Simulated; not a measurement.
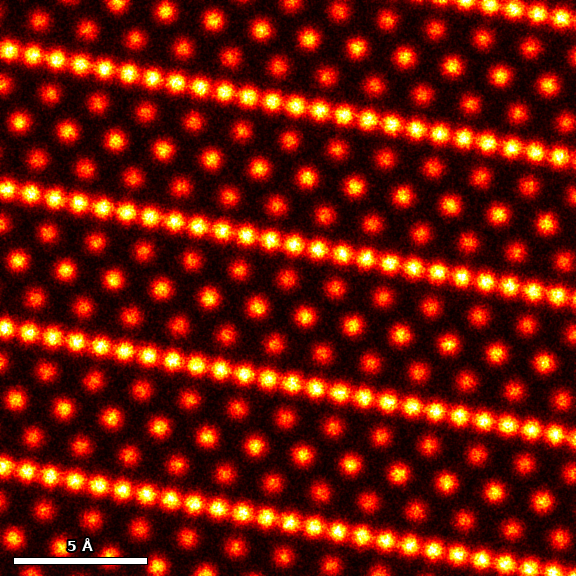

Z-contrast image of YGe$_{2}$Rh$_{2}$ (I4/mmm, No. 139). Simulation: incoherent imaging, intensity Z^1.7 per atom, probe width 0.60 Å, thin sample. The probe carries 15 % of its weight in a tail 2.5 times as wide. Shot noise was added. Model: coordinates from a relaxation with DFT, PAW plane waves, r2scan, spin-orbit.

```cif
data_structure
_symmetry_space_group_name_H-M 'I4/mmm'
_symmetry_Int_Tables_number 139
_cell_length_a 4.1104
_cell_length_b 4.1104
_cell_length_c 10.3011
_cell_angle_alpha 90.000
_cell_angle_beta 90.000
_cell_angle_gamma 90.000
_cell_volume 174.04
loop_
_atom_site_label
_atom_site_type_symbol
_atom_site_symmetry_multiplicity
_atom_site_Wyckoff_symbol
_atom_site_fract_x
_atom_site_fract_y
_atom_site_fract_z
_atom_site_occupancy
Y1 Y 2 a 0.00000 0.00000 0.00000 1
Ge1 Ge 4 e 0.00000 0.00000 0.37792 1
Rh1 Rh 4 d 0.00000 0.50000 0.25000 1
```

Q: Along which zone axis is the crystal seen: [210], [101], [201] or [001]? (Directions equivalent by symmetry count as one.)

A: [210]. The projected cells are 1.84 × 5.23 Å, 100° for [210]; 2.06 × 3.82 Å, 90° for [101]; 2.61 × 2.61 Å, 104° for [201]; 2.91 × 2.91 Å, 90° for [001], and the image repeats as the [210] one does.

Cost: the run behind this (5 atoms in its input) needed 3.8 min on 2 threads of Arm Neoverse V1. Command: `dft run input.yaml --threads 2 --pin off --max-ram 3584MiB --backend cpu --events-out ev --progress --plain --runs-dir out`. The host was shared with other jobs. The program was a development build.
